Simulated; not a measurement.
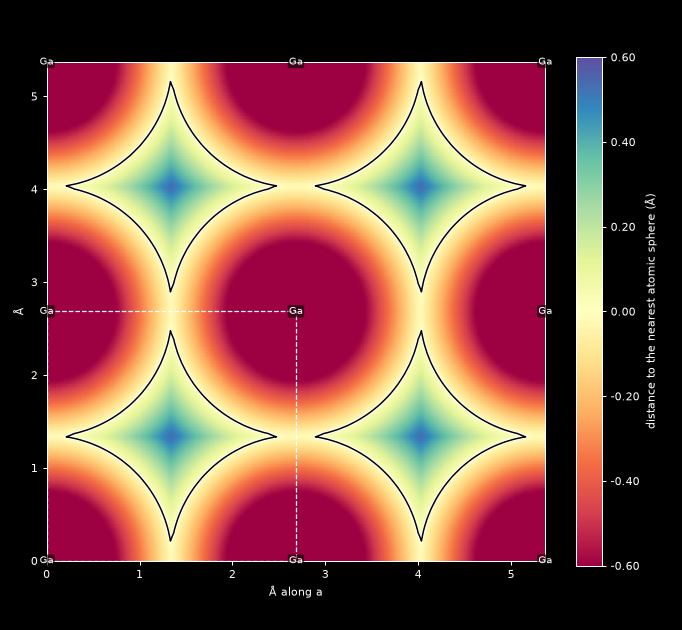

Map of the distance to the nearest atomic sphere in MnGa (P4/mmm, No. 123), computed on the section z = 0.000 (parallel to a and b; the dashed line is one cell). The black line marks the spheres' surfaces; positive values are empty space; unlabelled circles belong to atoms above or below the section.

The atoms' radii are metallic radii: Mn 1.27 Å, Ga 1.35 Å.

Source of the atomic positions: the input geometry of an electronic-structure calculation (not necessarily at equilibrium).

```
Mn Ga
1.0
     2.68383    0.00000    0.00000
     0.00000    2.68383    0.00000
     0.00000    0.00000    3.74806
Mn Ga
1 1
Direct
  0.50000 0.50000 0.50000
  0.00000 0.00000 0.00000
```

**Where is the largest hole in this section, and how large is it?**

At 0.500, 0.500, 0.000 (fractional), where the distance reaches 0.55 Å; it is enclosed by 4 Ga + 2 Mn in an octahedral arrangement. It is the largest hole of the crystal.

**How much of the crystal lies outside the spheres?**

About 30 % of the cell's volume, and 20 % of this section's area.

**What can pass through?**

The largest sphere that fits anywhere has a diameter of 1.10 Å; the largest that can travel through the crystal, about 0.5 Å.

The PBEsol single point behind this (2 atoms in its input) needed 30 s of wall time on one thread (processor not recorded). The program was a development build.
